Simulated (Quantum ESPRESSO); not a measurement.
Co: projected density-of-states run (part 2 of 2)

The same run, continued: Co (P-1, 2 atoms in the cell); Kohn-Sham DFT of a periodic cell, PBE, DFT+U, GBRV 1.5 PBEsol, spin-polarised (Quantum ESPRESSO 7.5); cutoff 612.26 eV, 6×6×6 k-mesh, methfessel-paxton of 0.136 eV, collinear spins. The structure derives from a Materials Project entry.

Geometry of the input (Å; fractional positions):
```
0.0000  -2.8046  0.0000
-2.8046  0.0000  0.0000
0.0000  0.0000  -2.8046
Co 0.4307  0.4927  0.6484
Co 0.0693  0.0073  0.8516
```

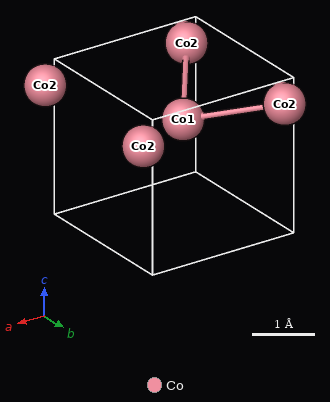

*The input geometry (ball-and-stick view of the cell of the calculation, seen at an oblique angle; atoms are numbered from 1 in the order of the input). An atom can appear more than once, as a periodic image.*

### Output, continued
```
     iteration #  8     ecut=    45.00 Ry     beta= 0.30
     Davidson diagonalization with overlap
     ethr =  4.96E-06,  avg # of iterations =  1.1

     total energy              =    -596.34683057 Ry
     estimated scf accuracy    <       0.00083531 Ry

     total magnetization       =     3.75 Bohr mag/cell
     absolute magnetization    =     4.15 Bohr mag/cell

     iteration #  9     ecut=    45.00 Ry     beta= 0.30
     Davidson diagonalization with overlap
     ethr =  2.46E-06,  avg # of iterations =  1.1

     total energy              =    -596.34821217 Ry
     estimated scf accuracy    <       0.00118085 Ry

     total magnetization       =     3.77 Bohr mag/cell
     absolute magnetization    =     4.15 Bohr mag/cell

     iteration # 10     ecut=    45.00 Ry     beta= 0.30
     Davidson diagonalization with overlap
     ethr =  2.46E-06,  avg # of iterations =  1.0

     total energy              =    -596.34883561 Ry
     estimated scf accuracy    <       0.00075820 Ry

     total magnetization       =     3.77 Bohr mag/cell
     absolute magnetization    =     4.15 Bohr mag/cell

     iteration # 11     ecut=    45.00 Ry     beta= 0.30
     Davidson diagonalization with overlap
     ethr =  2.23E-06,  avg # of iterations =  1.0

     total energy              =    -596.34839173 Ry
     estimated scf accuracy    <       0.00070885 Ry

     total magnetization       =     3.77 Bohr mag/cell
     absolute magnetization    =     4.15 Bohr mag/cell

     iteration # 12     ecut=    45.00 Ry     beta= 0.30
     Davidson diagonalization with overlap
     ethr =  2.08E-06,  avg # of iterations =  1.0

     total energy              =    -596.34936498 Ry
     estimated scf accuracy    <       0.00016842 Ry

     total magnetization       =     3.76 Bohr mag/cell
     absolute magnetization    =     4.14 Bohr mag/cell

     iteration # 13     ecut=    45.00 Ry     beta= 0.30
     Davidson diagonalization with overlap
     ethr =  4.95E-07,  avg # of iterations =  2.0

     total energy              =    -596.35044772 Ry
     estimated scf accuracy    <       0.00028589 Ry

     total magnetization       =     3.76 Bohr mag/cell
     absolute magnetization    =     4.13 Bohr mag/cell

     iteration # 14     ecut=    45.00 Ry     beta= 0.30
     Davidson diagonalization with overlap
     ethr =  4.95E-07,  avg # of iterations =  1.1

     total energy              =    -596.35091136 Ry
     estimated scf accuracy    <       0.00003497 Ry

     total magnetization       =     3.76 Bohr mag/cell
     absolute magnetization    =     4.13 Bohr mag/cell

     iteration # 15     ecut=    45.00 Ry     beta= 0.30
     Davidson diagonalization with overlap
     ethr =  1.03E-07,  avg # of iterations =  1.0

     total energy              =    -596.35090365 Ry
     estimated scf accuracy    <       0.00002680 Ry

     total magnetization       =     3.76 Bohr mag/cell
     absolute magnetization    =     4.13 Bohr mag/cell

     iteration # 16     ecut=    45.00 Ry     beta= 0.30
     Davidson diagonalization with overlap
     ethr =  7.88E-08,  avg # of iterations =  1.9

     total energy              =    -596.35100979 Ry
     estimated scf accuracy    <       0.00002500 Ry

     total magnetization       =     3.76 Bohr mag/cell
     absolute magnetization    =     4.13 Bohr mag/cell

     iteration # 17     ecut=    45.00 Ry     beta= 0.30
     Davidson diagonalization with overlap
     ethr =  7.35E-08,  avg # of iterations =  1.0

     total energy              =    -596.35102836 Ry
     estimated scf accuracy    <       0.00002020 Ry

     total magnetization       =     3.76 Bohr mag/cell
     absolute magnetization    =     4.13 Bohr mag/cell

     iteration # 18     ecut=    45.00 Ry     beta= 0.30
     Davidson diagonalization with overlap
     ethr =  5.94E-08,  avg # of iterations =  1.0

     total energy              =    -596.35106205 Ry
     estimated scf accuracy    <       0.00001752 Ry

     total magnetization       =     3.76 Bohr mag/cell
     absolute magnetization    =     4.14 Bohr mag/cell

     iteration # 19     ecut=    45.00 Ry     beta= 0.30
     Davidson diagonalization with overlap
     ethr =  5.15E-08,  avg # of iterations =  1.0

     total energy              =    -596.35107504 Ry
     estimated scf accuracy    <       0.00000527 Ry

     total magnetization       =     3.76 Bohr mag/cell
     absolute magnetization    =     4.13 Bohr mag/cell

     iteration # 20     ecut=    45.00 Ry     beta= 0.30
     Davidson diagonalization with overlap
     ethr =  1.55E-08,  avg # of iterations =  1.0

     total energy              =    -596.35106162 Ry
     estimated scf accuracy    <       0.00000994 Ry

     total magnetization       =     3.76 Bohr mag/cell
     absolute magnetization    =     4.13 Bohr mag/cell

     iteration # 21     ecut=    45.00 Ry     beta= 0.30
     Davidson diagonalization with overlap
     ethr =  1.55E-08,  avg # of iterations =  2.0

     total energy              =    -596.35110959 Ry
     estimated scf accuracy    <       0.00000288 Ry

     total magnetization       =     3.76 Bohr mag/cell
     absolute magnetization    =     4.13 Bohr mag/cell

     iteration # 22     ecut=    45.00 Ry     beta= 0.30
     Davidson diagonalization with overlap
     ethr =  8.46E-09,  avg # of iterations =  1.0

     total energy              =    -596.35111748 Ry
     estimated scf accuracy    <       0.00000317 Ry

     total magnetization       =     3.76 Bohr mag/cell
     absolute magnetization    =     4.13 Bohr mag/cell

     iteration # 23     ecut=    45.00 Ry     beta= 0.30
     Davidson diagonalization with overlap
     ethr =  8.46E-09,  avg # of iterations =  1.0

     total energy              =    -596.35112193 Ry
     estimated scf accuracy    <       0.00000263 Ry

     total magnetization       =     3.76 Bohr mag/cell
     absolute magnetization    =     4.13 Bohr mag/cell

     iteration # 24     ecut=    45.00 Ry     beta= 0.30
     Davidson diagonalization with overlap
     ethr =  7.73E-09,  avg # of iterations =  1.0

     total energy              =    -596.35110748 Ry
     estimated scf accuracy    <       0.00000242 Ry

     total magnetization       =     3.76 Bohr mag/cell
     absolute magnetization    =     4.13 Bohr mag/cell

     iteration # 25     ecut=    45.00 Ry     beta= 0.30
     Davidson diagonalization with overlap
     ethr =  7.13E-09,  avg # of iterations =  2.0

     total energy              =    -596.35103693 Ry
     estimated scf accuracy    <       0.00000181 Ry

     total magnetization       =     3.76 Bohr mag/cell
     absolute magnetization    =     4.13 Bohr mag/cell

     iteration # 26     ecut=    45.00 Ry     beta= 0.30
     Davidson diagonalization with overlap
     ethr =  5.32E-09,  avg # of iterations =  2.0

     total energy              =    -596.35115522 Ry
     estimated scf accuracy    <       0.00000080 Ry

     total magnetization       =     3.76 Bohr mag/cell
     absolute magnetization    =     4.13 Bohr mag/cell

     iteration # 27     ecut=    45.00 Ry     beta= 0.30
     Davidson diagonalization with overlap
     ethr =  2.36E-09,  avg # of iterations =  2.0

     total energy              =    -596.35113551 Ry
     estimated scf accuracy    <       0.00000056 Ry

     total magnetization       =     3.76 Bohr mag/cell
     absolute magnetization    =     4.13 Bohr mag/cell

     iteration # 28     ecut=    45.00 Ry     beta= 0.30
     Davidson diagonalization with overlap
     ethr =  1.66E-09,  avg # of iterations =  2.0

     total energy              =    -596.35115842 Ry
     estimated scf accuracy    <       0.00000040 Ry

     total magnetization       =     3.76 Bohr mag/cell
     absolute magnetization    =     4.13 Bohr mag/cell

     iteration # 29     ecut=    45.00 Ry     beta= 0.30
     Davidson diagonalization with overlap
     ethr =  1.18E-09,  avg # of iterations =  2.0

     total energy              =    -596.35115419 Ry
     estimated scf accuracy    <       0.00000034 Ry

     total magnetization       =     3.76 Bohr mag/cell
     absolute magnetization    =     4.13 Bohr mag/cell

     iteration # 30     ecut=    45.00 Ry     beta= 0.30
     Davidson diagonalization with overlap
     ethr =  9.97E-10,  avg # of iterations =  2.0

     total energy              =    -596.35116859 Ry
     estimated scf accuracy    <       0.00000021 Ry

     total magnetization       =     3.76 Bohr mag/cell
     absolute magnetization    =     4.13 Bohr mag/cell

     iteration # 31     ecut=    45.00 Ry     beta= 0.30
     Davidson diagonalization with overlap
     ethr =  6.09E-10,  avg # of iterations =  1.0

     total energy              =    -596.35116832 Ry
     estimated scf accuracy    <       0.00000014 Ry

     total magnetization       =     3.76 Bohr mag/cell
     absolute magnetization    =     4.13 Bohr mag/cell

     iteration # 32     ecut=    45.00 Ry     beta= 0.30
     Davidson diagonalization with overlap
     ethr =  4.21E-10,  avg # of iterations =  2.0

     total energy              =    -596.35116865 Ry
     estimated scf accuracy    <       0.00000007 Ry

     total magnetization       =     3.76 Bohr mag/cell
     absolute magnetization    =     4.13 Bohr mag/cell

     iteration # 33     ecut=    45.00 Ry     beta= 0.30
     Davidson diagonalization with overlap
     ethr =  2.01E-10,  avg # of iterations =  2.0

     total energy              =    -596.35117025 Ry
     estimated scf accuracy    <       0.00000003 Ry

     total magnetization       =     3.76 Bohr mag/cell
     absolute magnetization    =     4.13 Bohr mag/cell

     iteration # 34     ecut=    45.00 Ry     beta= 0.30
     Davidson diagonalization with overlap
     ethr =  7.50E-11,  avg # of iterations =  1.1

     total energy              =    -596.35117007 Ry
     estimated scf accuracy    <       0.00000001 Ry

     total magnetization       =     3.76 Bohr mag/cell
     absolute magnetization    =     4.13 Bohr mag/cell

     iteration # 35     ecut=    45.00 Ry     beta= 0.30
     Davidson diagonalization with overlap
     ethr =  3.54E-11,  avg # of iterations =  2.0

     total energy              =    -596.35117039 Ry
     estimated scf accuracy    <          1.7E-09 Ry

     total magnetization       =     3.76 Bohr mag/cell
     absolute magnetization    =     4.13 Bohr mag/cell

     iteration # 36     ecut=    45.00 Ry     beta= 0.30
     Davidson diagonalization with overlap
     ethr =  5.03E-12,  avg # of iterations =  2.0

     total energy              =    -596.35117040 Ry
     estimated scf accuracy    <          9.8E-10 Ry

     total magnetization       =     3.76 Bohr mag/cell
     absolute magnetization    =     4.13 Bohr mag/cell

     iteration # 37     ecut=    45.00 Ry     beta= 0.30
     Davidson diagonalization with overlap
     ethr =  2.87E-12,  avg # of iterations =  2.0

     total energy              =    -596.35117041 Ry
     estimated scf accuracy    <          4.9E-10 Ry

     total magnetization       =     3.76 Bohr mag/cell
     absolute magnetization    =     4.13 Bohr mag/cell

     iteration # 38     ecut=    45.00 Ry     beta= 0.30
     Davidson diagonalization with overlap
     ethr =  1.44E-12,  avg # of iterations =  1.0

     Magnetic moment per site  (integrated on atomic sphere of radius R)
     atom   1 (R=0.263)  charge= 13.9608  magn=  1.8440
     atom   2 (R=0.263)  charge= 13.9608  magn=  1.8440

     End of self-consistent calculation

     =================== HUBBARD OCCUPATIONS ===================
     ------------------------ ATOM    1 ------------------------
     Tr[ns(  1)] (up, down, total) =   4.83192  2.80816  7.64008
     Atomic magnetic moment for atom   1 =   2.02376
     SPIN  1
     eigenvalues:
       0.960  0.962  0.966  0.970  0.973
     eigenvectors (columns):
      -0.052 -0.071 -0.971  0.137  0.178
      -0.400  0.095 -0.106 -0.904  0.040
      -0.071 -0.111 -0.167 -0.004 -0.977
      -0.149 -0.978  0.093 -0.043  0.107
       0.900 -0.133 -0.101 -0.401 -0.031
     occupation matrix ns (before diag.):
       0.966 -0.001 -0.001 -0.000 -0.000
      -0.001  0.969 -0.000  0.000  0.004
      -0.001 -0.000  0.973 -0.001  0.001
      -0.000  0.000 -0.001  0.962  0.000
      -0.000  0.004  0.001  0.000  0.962
     SPIN  2
     eigenvalues:
       0.239  0.461  0.550  0.686  0.872
     eigenvectors (columns):
      -0.953  0.262 -0.016  0.010  0.151
       0.021 -0.035 -0.551  0.829  0.082
      -0.058  0.326  0.026  0.125 -0.935
      -0.295 -0.901 -0.077 -0.051 -0.305
      -0.029 -0.112  0.830  0.542  0.058
     occupation matrix ns (before diag.):
       0.269  0.012 -0.070 -0.081 -0.003
       0.012  0.645 -0.009 -0.015  0.062
      -0.070 -0.009  0.823  0.112 -0.006
      -0.081 -0.015  0.112  0.481 -0.021
      -0.003  0.062 -0.006 -0.021  0.590
     ------------------------ ATOM    2 ------------------------
     Tr[ns(  2)] (up, down, total) =   4.83192  2.80816  7.64008
     Atomic magnetic moment for atom   2 =   2.02376
     SPIN  1
     eigenvalues:
       0.960  0.962  0.966  0.970  0.973
     eigenvectors (columns):
      -0.052 -0.071 -0.971  0.137  0.178
      -0.400  0.095 -0.106 -0.904  0.040
      -0.071 -0.111 -0.167 -0.004 -0.977
      -0.149 -0.978  0.093 -0.043  0.107
       0.900 -0.133 -0.101 -0.401 -0.031
     occupation matrix ns (before diag.):
       0.966 -0.001 -0.001 -0.000 -0.000
      -0.001  0.969 -0.000  0.000  0.004
      -0.001 -0.000  0.973 -0.001  0.001
      -0.000  0.000 -0.001  0.962  0.000
      -0.000  0.004  0.001  0.000  0.962
     SPIN  2
     eigenvalues:
       0.239  0.461  0.550  0.686  0.872
     eigenvectors (columns):
      -0.953  0.262 -0.016  0.010  0.151
       0.021 -0.035 -0.551  0.829  0.082
      -0.058  0.326  0.026  0.125 -0.935
      -0.295 -0.901 -0.077 -0.051 -0.305
      -0.029 -0.112  0.830  0.542  0.058
     occupation matrix ns (before diag.):
       0.269  0.012 -0.070 -0.081 -0.003
       0.012  0.645 -0.009 -0.015  0.062
      -0.070 -0.009  0.823  0.112 -0.006
      -0.081 -0.015  0.112  0.481 -0.021
      -0.003  0.062 -0.006 -0.021  0.590

     Number of occupied Hubbard levels =   15.2802

     Number of k-points >= 100: set verbosity='high' to print the bands.

     the Fermi energy is    18.3458 ev

!    total energy              =    -596.35117042 Ry
     estimated scf accuracy    <          3.5E-10 Ry
     smearing contrib. (-TS)   =       0.00010717 Ry
     internal energy E=F+TS    =    -596.35127759 Ry

     The total energy is F=E-TS. E is the sum of the following terms:
     one-electron contribution =    -356.69403927 Ry
     hartree contribution      =     200.58682394 Ry
     xc contribution           =     -66.00810075 Ry
     ewald contribution        =    -374.69050239 Ry
     Hubbard energy            =       0.45454088 Ry

     total magnetization       =     3.76 Bohr mag/cell
     absolute magnetization    =     4.13 Bohr mag/cell

     convergence has been achieved in  38 iterations

     Forces acting on atoms (cartesian axes, Ry/au):

     atom    1 type  1   force =    -0.06826957   -0.35390117    0.31671901
     atom    2 type  1   force =     0.06826957    0.35390117   -0.31671901

     Total force =     0.678554     Total SCF correction =     0.000053

     Computing stress (Cartesian axis) and pressure

          total   stress  (Ry/bohr**3)                   (kbar)     P=      955.86
   0.01083094   0.00065111  -0.00048632         1593.29       95.78      -71.54
   0.00065111   0.00687508  -0.00230618           95.78     1011.36     -339.25
  -0.00048632  -0.00230618   0.00178742          -71.54     -339.25      262.94

=------------------------------------------------------------------------------=
   JOB DONE.
=------------------------------------------------------------------------------=
```

### Key numbers

```csv
quantity,value
outcome,converged
space group (tolerance 0.01 Å),P-1 (2)
electrons treated,34
free energy,−8113.7710 eV
Fermi energy,18.346 eV
gap on the k-point mesh,none (metallic)
net moment of the cell,3.76 μB
integrated absolute moment,4.13 μB
pressure,95.59 GPa
largest force (length of the vector),12.336 eV/Å
hardware,"1 thread of AMD EPYC (Zen 4), 16 GiB of memory available, shared host"
wall time,3.3 min
peak memory,0.36 GiB
```

### Notes

Further notes kept with the run: potentials made for another functional. Points of doubt noted for this run: coarse mesh; potentials made for another functional.
